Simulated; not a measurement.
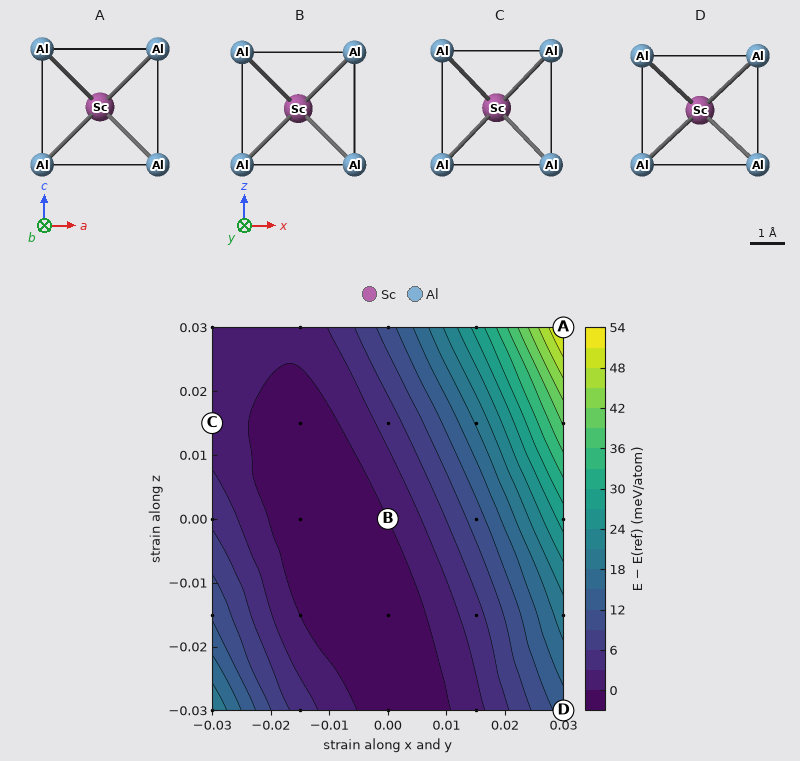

Crystalline ScAl (Pm-3m): the cell is strained equally along x and y and separately along z, with the atoms kept at their fractional coordinates. x, y and z are the Cartesian axes of the input. The map is interpolated between the computed points (dots). The lettered frames are marked on it. Style: ball-and-stick. Shown: the cell of the calculation, along the b axis.

Theory: DFT PBEsol, scalar-relativistic, plane waves, PAW. (plane-wave cutoff 420 eV; k-point mesh 14 × 14 × 14; occupations gaussian; smearing width 0.15 eV; no spin polarisation). Energies (free energies at the smearing named) are counted from the cell as listed in its source, which wasn't relaxed.

Describe the energy landscape.

In pairs of (strain along x and y; strain along z): the lowest computed points lie at (−0.015, 0.000), (0.000, −0.015) (−2.0 meV/atom), the highest at (0.030, 0.030) (52.2 meV/atom). The valley is tilted: raising the in-plane strain is made harder by raising the strain along z (cross term 0.86 of the geometric mean of the two curvatures). Over the ranges scanned the energy rises more along the first axis, the in-plane strain. The pressure runs from −7.2 GPa at (0.030, 0.030) to 6.4 GPa at (−0.030, −0.030). The frames lie at A (0.030, 0.030): 52.2 meV/atom, B (0.000, 0.000): 0.0 meV/atom, C (−0.030, 0.015): 1.8 meV/atom, D (0.030, −0.030): 13.4 meV/atom.

The computed points:

Rows: strain along x and y; columns: strain along z; values in meV/atom.

|  | −0.030 | −0.015 | 0.000 | 0.015 | 0.030 |
| --- | --- | --- | --- | --- | --- |
| −0.030 | 20.9 | 11.7 | 5.4 | 1.8 | 0.6 |
| −0.015 | 4.8 | 0.0 | −2.0 | −1.5 | 1.2 |
| 0.000 | −1.2 | −1.9 | 0.0 | 4.3 | 10.7 |
| 0.015 | 2.0 | 4.9 | 10.4 | 18.2 | 28.0 |
| 0.030 | 13.4 | 19.6 | 28.4 | 39.3 | 52.2 |

Run times: 23 of the runs behind this (PBEsol single point; inputs of 2 atoms) took 2.8 to 8.7 s of wall time each (median 6.5 s), on one thread of Arm Neoverse V1 or Intel Xeon at 2.5 GHz (Skylake/Cascade Lake). Launch command: `dft run input.yaml --threads 1 --pin off --max-ram 2560MiB --backend cpu --events-out ev --progress --plain --runs-dir out`. The hosts were shared with other jobs. The program was a development build.
